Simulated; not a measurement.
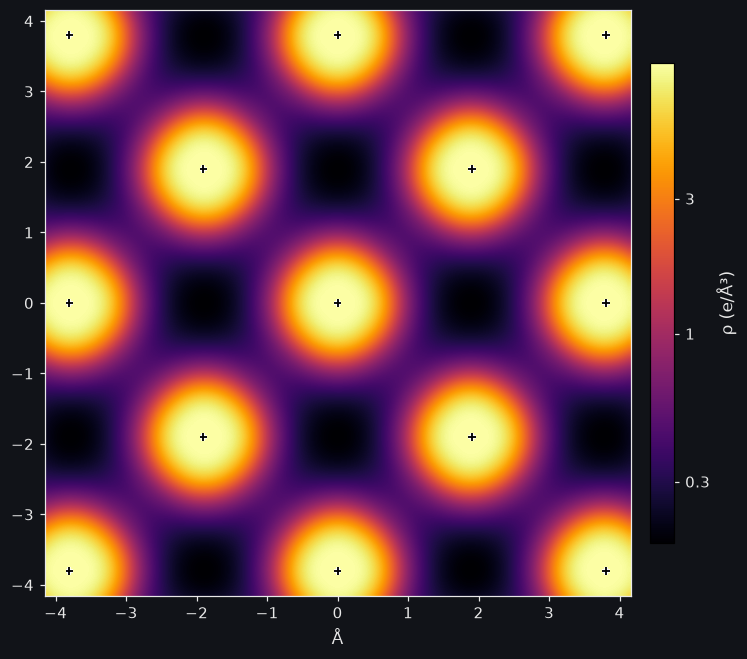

The valence electron density on a plane through atoms (crosses mark nuclei in the plane).

The calculation used Kohn-Sham DFT of a periodic cell, PBE, built-in PAW.

Candidates:
A. MnO, a = 3.27 Å, b = 3.27 Å, c = 4.45 Å, α = 90.00°, β = 90.00°, γ = 90.00°. Space group I4/mmm; a cell that goes back to a database of computed crystals (as listed there, or changed since), not necessarily the ambient phase; computed pressure about −8 GPa in this cell; spin-polarised.
B. Ir, a = 3.81 Å, b = 3.81 Å, c = 3.81 Å, α = 90.00°, β = 90.00°, γ = 90.00°. Space group Fm-3m; computed pressure about 20 GPa in this cell.

### Which candidate gave the map?

Candidate B: Ir on the (001) plane of the conventional cell, which holds Ir. Ir–Ir (2.69 Å): ρ is about 0.46 e/Å³ halfway.

Wall-clock times: PBE single point, 0.63 s; PBE band structure (2 atoms), 2.9 s. They ran on 2 threads of Arm Neoverse V2. The times give a sense of scale, and aren't a controlled comparison. The hosts were shared with other jobs. The program was a development build.
